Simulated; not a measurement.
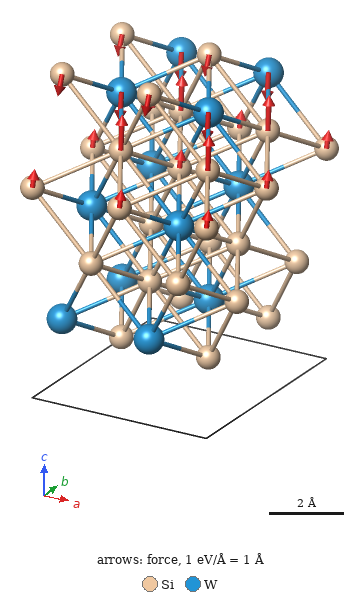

Starting geometry of a slab of composition Si2W (cut from the I4/mmm phase) with the computed forces as red arrows. The picture is a ball-and-stick view of the 2 × 2 repeat of the cell, outlined in the plane, without the vacuum, seen slightly off an axis.

Case: clean slab, lower half held. The slab is the (1 0 1) face of Si2W. 4 atoms are held fixed.

Level of theory: DFT PBEsol, scalar-relativistic, plane waves, PAW. Set-up: plane-wave cutoff 420 eV; k-point mesh 10 × 7 × 1; occupations gaussian; smearing width 0.1 eV; no spin polarisation; dipole correction; atoms relaxed in a fixed cell; force threshold 0.03 eV/Å; at most 70 steps.

Is this structure relaxed? If not, where do the atoms go?

It isn't relaxed: the largest force vector, on a Si atom, is 1.00 eV/Å. The final displacements follow the starting forces only in part (cosine between the two patterns 0.73). Over 4 geometry steps the energy falls by 99.0 meV per cell of the calculation. Largest force component left free by the constraints: 1 eV/Å at the start, 0.0063 eV/Å at the end. The atom that moves furthest is a Si atom (0.13 Å at 42° to the normal (−c side)). Largest moves by element: Si 0.13 Å, W 0.09 Å. The cell stays as it was. Near-neighbour distances that change, for instance: Si–Si 2.622 → 2.527 Å, W–W 3.202 → 3.120 Å, Si–W 2.608 → 2.544 Å, Si–W 2.608 → 2.651 Å. Bond angles that change, for instance: Si–Si–W 104.5° → 107.9°, Si–Si–Si 75.3° → 78.6°.

A run of the PBEsol relaxation behind this (9 atoms in its input) took 1.9 min on 2 threads of Intel Xeon Platinum 8259CL (Skylake/Cascade Lake), with a peak memory of 0.84 GiB. The command was `dft run input.yaml --threads 2 --pin off --max-ram 5120MiB --backend cpu --events-out ev --progress --plain --runs-dir out`. The host was shared, so the time is rough. The program was a development build.
